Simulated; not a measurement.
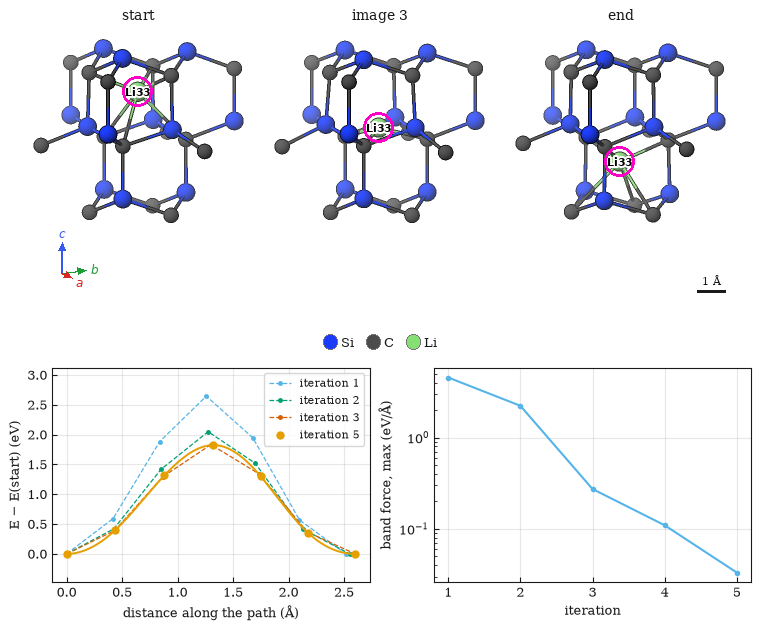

A nudged-elastic-band calculation for a defect cell of composition LiSi16C16 (33 atoms in the cell). Images are numbered from 0 (start) to 6 (end). The plot follows the band through its iterations. A ball-and-stick model of the atoms within 4.3 Å of the middle of the path, seen slightly off an axis. The moving atom is ringed, with any periodic copies. Bonds to atoms that aren't drawn are left out.

These are results of DFT PBE, scalar-relativistic, plane waves, PAW, not measurements. Set-up: plane-wave cutoff 420 eV; k-point mesh 2 × 2 × 2; Gaussian smearing 0.02 eV; 5 movable images; climbing image.

Q: Did the band converge, and can the barrier be trusted?

A: The run is converged, with reservations. The band converged in 5 iterations. The largest component of the band force went from 4.5 to 0.033 eV/Å. The climbing image converged on the top of the path. Its curvatures weren't checked. The first iteration put the highest image at 2.65 eV. The two ends have the same energy, and the highest point, image 3, lies 1.82 eV above the start.

Limits of the set-up: the k-point mesh may be coarse for a cell with partly filled bands; the periodic images lie only 6.2 Å apart, so the values are limited by the cell's size.

Cost: 2.1 min on 4 threads of Arm Neoverse V2 (shared host), peak memory 2.1 GiB.
